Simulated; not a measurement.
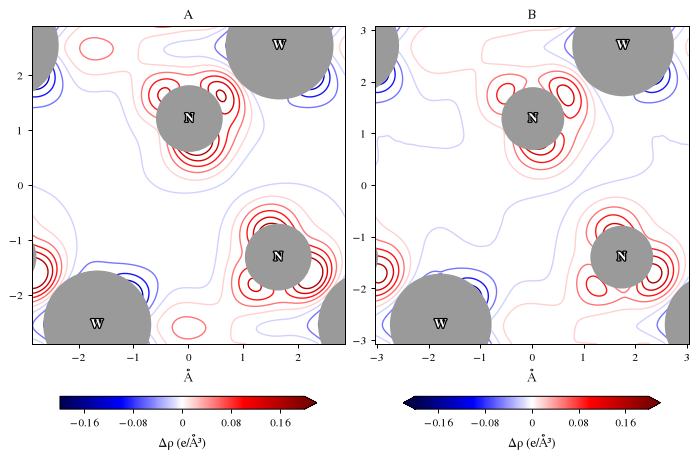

W2N3: deformation density on the (010) plane of the conventional cell at two volumes, with the same fractional coordinates and one colour scale. Grey discs cover the cores.

Space group Cm. The cell comes from a database of computed structures, not from a measurement.

Level of theory: DFT PBE, scalar-relativistic, plane waves, PAW.

Which panel is the larger cell, by how much, and what changes?

Answer. B is the larger cell: B has 120 % of the volume of A.
- The pressure is 3 GPa in A and −39 GPa in B.
- Bader charges in A: W +1.80 to +2.46 and N −1.32 e; in B: W +1.74 to +2.33 and N −1.27 e.
- The rearranged charge is 0.28 e an atom in A and 0.27 e in B.
- The scaled cell isn't relaxed: forces reach 1.9 eV/Å.

Run times: two timed runs behind this (inputs of 10 atoms) took 1.7 min of wall time each, on 2 threads of AMD EPYC 7R43 (Zen 3). The hosts were shared, so the times are rough. The program was a development build.
